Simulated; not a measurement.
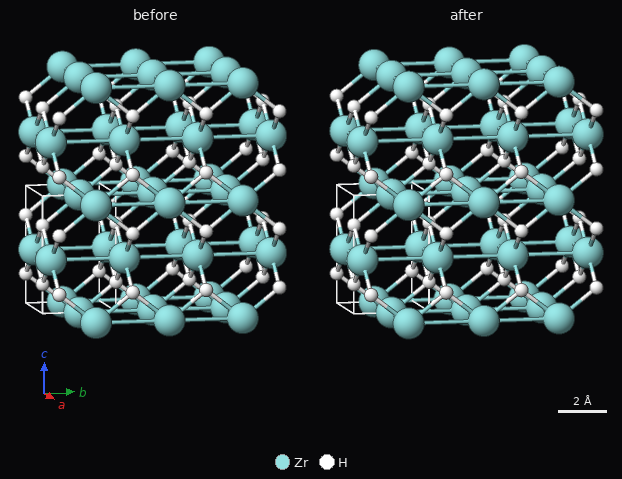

The structure of a crystal of ZrH (set up in P4_2/mmc) before (left) and after (right) a relaxation, at one scale.

The picture is a ball-and-stick view of the cell of the calculation, repeated 2 × 3 × 2 with one cell outlined, seen slightly off an axis.

Case: relaxed under PBE.

The calculation used DFT PBE, scalar-relativistic, plane waves, PAW. (plane-wave cutoff 420 eV; k-point mesh 14 × 14 × 8; occupations fermi dirac; smearing width 0.15 eV; no spin polarisation; cell and atoms relaxed; force threshold 0.001 eV/Å; at most 60 steps)

> Describe what moved and what it gained.

No atom moves by more than 0.005 Å relative to the cell. The volume changes by +5.5 %, with a = b 3.160 → 3.235 Å (+2.4 %), c 4.984 → 5.020 Å (+0.7 %). Among the contacts that change: Zr–Zr 3.160 → 3.235 Å, Zr–Zr 3.347 → 3.396 Å, H–Zr 2.012 → 2.047 Å. The space group stays P4_2/mmc (No. 131). After 4 accepted moves (7 points after the start) the energy has fallen by 55.0 meV per cell of the calculation. All forces vanish by symmetry, so only the cell relaxes. Pressure: 6.61 GPa at the start and 0.00 GPa at the end. The line search rejected the trial step at point 1 of the run, counted from 0. The SCF was repeated twice at an unchanged geometry on a basis and grid sized afresh for the cell, which shifted the energy by 1.8 meV per cell of the calculation at most. The run took roughly 40 core-seconds on a shared host.
